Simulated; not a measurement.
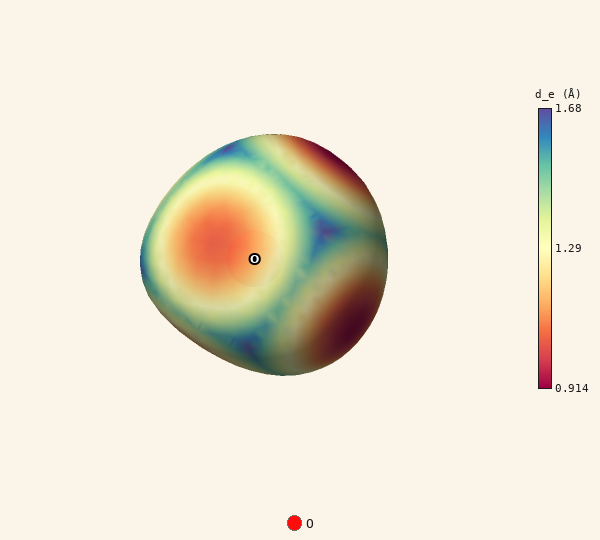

Hirshfeld surface computed for one O atom in LiGaO$_{2}$ (R-3m, No. 166), coloured by d_e.

The surface is where the fragment's share of the procrystal density (the sum of the densities of spherically averaged neutral Hartree-Fock atoms) equals one half. d_i and d_e are the distances from the surface to the nearest nucleus inside and outside.

Source of the atomic positions: a calculation's input that goes back to an entry of the Crystallography Open Database (an earlier step may have relaxed or displaced it).

```
Li Ga O
1.0
     2.90781    0.00000    0.00000
    -1.45390    2.51824    0.00000
     0.00000    0.00000   14.40878
Li Ga O
3 3 6
Direct
  0.00000 0.00000 0.00000
  0.66667 0.33333 0.33333
  0.33333 0.66667 0.66667
  0.66667 0.33333 0.83333
  0.33333 0.66667 0.16667
  0.00000 0.00000 0.50000
  0.33333 0.66667 0.90814
  0.00000 0.00000 0.75853
  0.00000 0.00000 0.24147
  0.66667 0.33333 0.09186
  0.66667 0.33333 0.57480
  0.33333 0.66667 0.42520
```

Q: What is the shortest distance from the fragment to an atom outside it?

A: O–Ga, 2.00 Å.

Q: How is the surface shared among contacts (nearest atom inside ··· nearest atom outside)?

A: O···Li 52 %, O···Ga 48 %. The surface faces 6 neighbours with more than 2 % of its area each: 3 Ga + 3 Li.

Q: Give the size and shape of the surface.

A: It encloses about 6.0 Å³, has an area of about 16 Å² and a globularity of 0.99 (1 for a sphere).

The r2SCAN single point behind this (4 atoms in its input) took 45 s (wall time) on one thread of Arm Neoverse V2. Launch command: `dft run input.yaml --threads 1 --pin off --max-ram 2560MiB --backend cpu --events-out ev --progress --plain --runs-dir out`. The host was shared, and the program was a development build.
